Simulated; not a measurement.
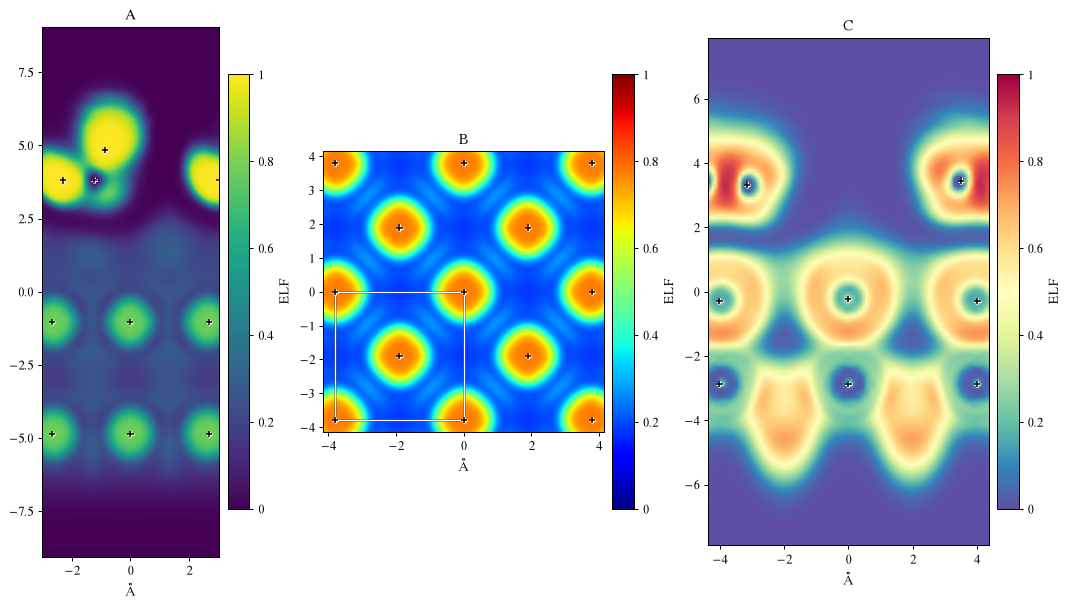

The ELF of 3 systems, each on a plane through atoms (crosses mark nuclei in the plane).

The calculation used DFT PBE+D3(BJ), scalar-relativistic, plane waves, PAW.

System 1: Ga8As8H5C4N (slab), the (100) plane of the calculation cell, a cut from vacuum to vacuum. 

```yaml
crystal:
  lattice:
    - [8.02671, 0.00000, 0.00000]
    - [-4.01336, 6.95134, 0.00000]
    - [0.00000, 0.00000, 22.09611]
  atoms:
    - { symbol: As, position: [0.50000, 0.00000, 0.36205] }
    - { symbol: As, position: [0.50000, 0.50000, 0.36205] }
    - { symbol: As, position: [0.00000, 0.00000, 0.36205] }
    - { symbol: As, position: [0.00000, 0.50000, 0.36205] }
    - { symbol: Ga, position: [0.16667, 0.83333, 0.39913] }
    - { symbol: Ga, position: [0.16667, 0.33333, 0.39913] }
    - { symbol: Ga, position: [0.66667, 0.83333, 0.39913] }
    - { symbol: Ga, position: [0.66667, 0.33333, 0.39913] }
    - { symbol: As, position: [0.68185, 0.85129, 0.51648] }
    - { symbol: As, position: [0.68048, 0.32741, 0.51733] }
    - { symbol: As, position: [0.17228, 0.83620, 0.51662] }
    - { symbol: As, position: [0.14963, 0.32475, 0.51954] }
    - { symbol: Ga, position: [0.34354, 0.66514, 0.53687] }
    - { symbol: Ga, position: [0.34259, 0.17761, 0.53744] }
    - { symbol: Ga, position: [0.83387, 0.66507, 0.54434] }
    - { symbol: Ga, position: [0.82821, 0.16403, 0.57480] }
    - { symbol: C, position: [0.13671, 0.75381, 0.68583] }
    - { symbol: C, position: [0.94591, 0.61035, 0.67328] }
    - { symbol: C, position: [0.84248, 0.70327, 0.65860] }
    - { symbol: N, position: [0.96737, 0.89870, 0.66567] }
    - { symbol: C, position: [0.14577, 0.93110, 0.68025] }
    - { symbol: H, position: [0.25665, 0.73271, 0.69674] }
    - { symbol: H, position: [0.88799, 0.45571, 0.67300] }
    - { symbol: H, position: [0.68831, 0.64694, 0.65628] }
    - { symbol: H, position: [0.93347, 0.00229, 0.65414] }
    - { symbol: H, position: [0.26642, 0.07616, 0.68491] }
```

System 2: H4Rh16CO (slab), the (010) plane of the calculation cell, a cut from vacuum to vacuum. Relaxed with some atoms or directions held in place (force components of up to 0.4 eV/Å remain); computed without spin polarisation.

```cif
data_structure
_symmetry_space_group_name_H-M 'P 1'
_symmetry_Int_Tables_number 1
_cell_length_a 5.3648
_cell_length_b 5.3648
_cell_length_c 25.5086
_cell_angle_alpha 90.000
_cell_angle_beta 90.000
_cell_angle_gamma 90.000
_cell_volume 734.16
loop_
_atom_site_label
_atom_site_type_symbol
_atom_site_fract_x
_atom_site_fract_y
_atom_site_fract_z
_atom_site_occupancy
Rh1 Rh 0.25000 0.25000 0.31362 1
Rh2 Rh 0.25000 0.75000 0.31362 1
Rh3 Rh 0.75000 0.25000 0.31362 1
Rh4 Rh 0.75000 0.75000 0.31362 1
Rh5 Rh 0.50000 0.50000 0.38798 1
Rh6 Rh 0.50000 0.00000 0.38798 1
Rh7 Rh 0.00000 0.50000 0.38798 1
Rh8 Rh 0.00000 0.00000 0.38798 1
Rh9 Rh 0.75139 0.74926 0.46292 1
Rh10 Rh 0.75172 0.25142 0.46292 1
Rh11 Rh 0.24894 0.74913 0.46301 1
Rh12 Rh 0.24928 0.25057 0.46285 1
Rh13 Rh 0.99913 0.00079 0.53441 1
Rh14 Rh 0.99520 0.49908 0.53867 1
Rh15 Rh 0.49896 0.99988 0.53564 1
Rh16 Rh 0.49904 0.49986 0.53445 1
C1 C 0.02005 0.73049 0.65367 1
O1 O 0.06860 0.49849 0.62689 1
H1 H 0.08824 0.71894 0.69429 1
H2 H 0.81779 0.75741 0.65309 1
H3 H 0.10886 0.88837 0.63308 1
H4 H 0.24958 0.48469 0.62024 1
```

System 3: Rh, the (100) plane of the conventional cell. Space group Fm-3m; computed without spin polarisation.

```
CELL_PARAMETERS angstrom
3.79348 0.00000 0.00000
0.00000 3.79348 0.00000
0.00000 0.00000 3.79348
ATOMIC_POSITIONS crystal
Rh 0.00000 0.00000 0.00000
Rh 0.50000 0.50000 0.00000
Rh 0.50000 0.00000 0.50000
Rh 0.00000 0.50000 0.50000
```

Match each panel to its system.

Panel A is system 2, H4Rh16CO: the plane holds Rh, C and H. C–H (1.09 Å): the ELF climbs to about 1 towards the hydrogen, as it does in any bond to H: a covalent bond by its length. Panel B is system 3, Rh: the plane holds Rh. Rh–Rh (2.68 Å): the ELF is about 0.25 at the midpoint (no shared electron pair shows on this line). Panel C is system 1, Ga8As8H5C4N: the plane holds Ga, As and C.

Wall times: PBE+D3(BJ) cell relaxation, 2.8 s; PBE+D3(BJ) relaxation (2 runs, 22 to 26 atoms), 2.8 to 9.2 min each. They ran on 4 threads of various AMD EPYC, Arm Neoverse and Intel Xeon processors. Launch command: `dft run input.yaml --threads 4 --pin off --max-ram 10240MiB --backend cpu --events-out ev --progress --plain --runs-dir out`. The times give a sense of scale, and aren't a controlled comparison. The hosts were shared, so the times are rough. The program was a development build.
